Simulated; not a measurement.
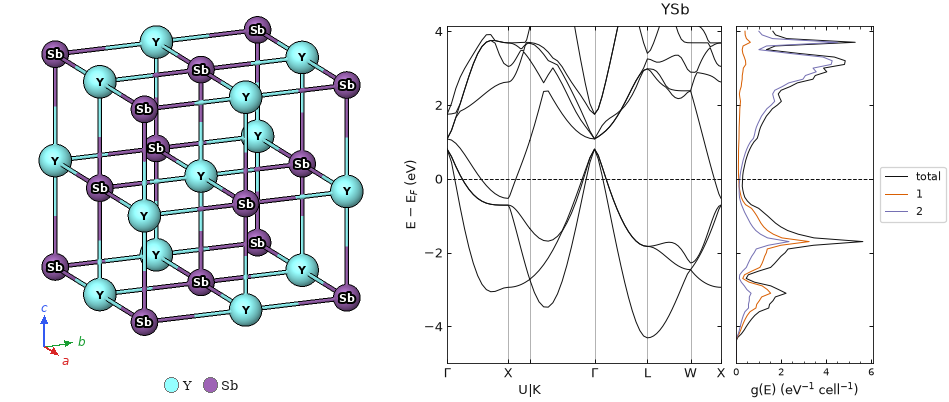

Band structure and density of states, beside the structure. Energies are counted from the Fermi level. The partial curves are projected on Löwdin-orthogonalised atomic shells.

Calculation on YSb, space group Fm-3m, 2 atoms in the cell; a = 4.33 Å, b = 4.33 Å, c = 4.33 Å, α = 60.00°, β = 60.00°, γ = 60.00°.

Method: DFT PBEsol, scalar-relativistic, plane waves, PAW, no spin polarisation, 12×12×12 k mesh, 420 eV cutoff.

The numbered curves are projections. Which is which? The candidates: Sb, Y.

1 is Sb; 2 is Y.

Does this material conduct, going by its bands?

A metal: 4 bands cross the Fermi level along this path.

A run of the PBEsol single point behind this (2 atoms in its input) took 17 s of wall time on one thread of Arm Neoverse V2, with a peak memory of 0.39 GiB. The host was shared, so the time is rough. The program was a development build.
